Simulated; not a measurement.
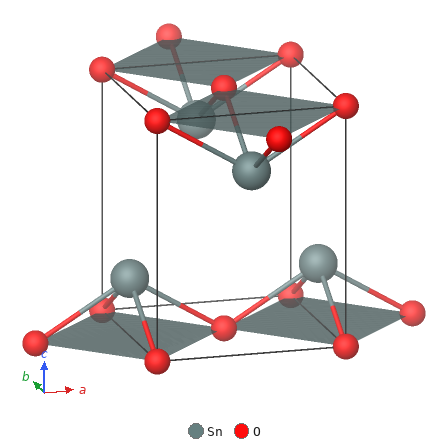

System: SnO, space group P4/nmm (No. 129). The picture shows the cell.

Starting cell:
```
CELL_PARAMETERS angstrom
3.80200 0.00000 0.00000
0.00000 3.80200 0.00000
0.00000 0.00000 4.83600
ATOMIC_POSITIONS crystal
Sn 0.00000 0.50000 0.23850
Sn 0.50000 0.00000 0.76150
O 0.00000 0.00000 0.00000
O 0.50000 0.50000 0.00000
```

Displacement pattern for amplitude 1 (x, y, z for each atom, in the order of the cell):
```csv
atom,x,y,z
Sn1,0.00,0.00,-0.13
Sn2,0.00,0.00,-0.13
O3,0.00,0.00,1.00
O4,0.00,0.00,1.00
```

How it was computed, with an electronic-structure code: a normal mode of the cell frozen into a crystal at growing amplitude, by plane-wave density functional theory with PAW datasets, free energies less that of the undisturbed cell, pressure positive in compression; scalar-relativistic. Level: PBE with D3(BJ), no spin polarisation.

- wave cutoff: 420 eV
- k mesh: 12×12×10
- occupations: Gaussian
- smearing width: 0.15 eV
- k shift: (0, 0, 0) (mesh steps)
- start: as given

The points at mode amplitude −0.225, −0.075, 0.15 and 0.3 follow from computed ones by symmetry.

Predict the energy change, force along the mode and pressure against mode amplitude. The mode amplitude takes the values −0.3000, −0.2250, −0.1500, −0.0750, 0.0000, 0.0375, 0.0750, 0.1125, 0.1500, 0.1875, 0.2250, 0.2625, 0.3000 Å.

The energy rises on both sides of the starting structure, which is therefore the lowest of these points. The energy change is 774.0 meV/cell at mode amplitude −0.3000 Å and 774.0 meV/cell at 0.3000 Å; the lowest computed point is at mode amplitude 0.0000 Å (0.0 meV/cell), and no other minimum shows. The force along the mode falls from 4.74 eV/Å at mode amplitude −0.3000 Å to −4.74 eV/Å at 0.3000 Å, and changes sign near 0.000 Å. The pressure goes from 4.464 GPa at mode amplitude −0.3000 Å to 4.464 GPa at 0.3000 Å, not monotonically, with a low of 2.032 GPa at 0.0000 Å. The harmonic force constant k (E = k x²/2 near the start) is 18.6 eV/Å².

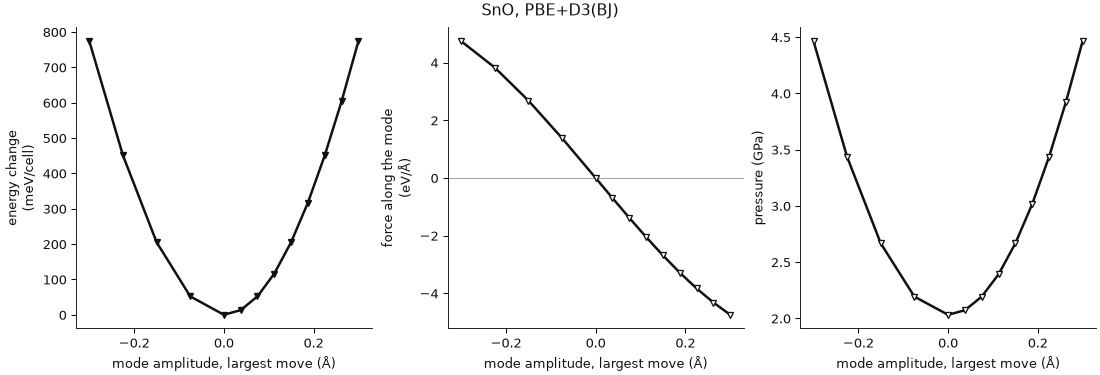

Note: reference crystal is not relaxed.

Timing: 8 of the runs behind this (PBE+D3(BJ) single point; inputs of 4 atoms) took 3.3 to 6.5 s of wall time each (median 6.1 s), on 2 threads of AMD EPYC 9R45 (Zen 5) or Intel Xeon 6975P-C (Granite Rapids). Launch command: `dft run input.yaml --threads 2 --pin off --max-ram 5120MiB --backend cpu --events-out ev --progress --plain --runs-dir out`. The hosts were shared with other jobs. The program was a development build.
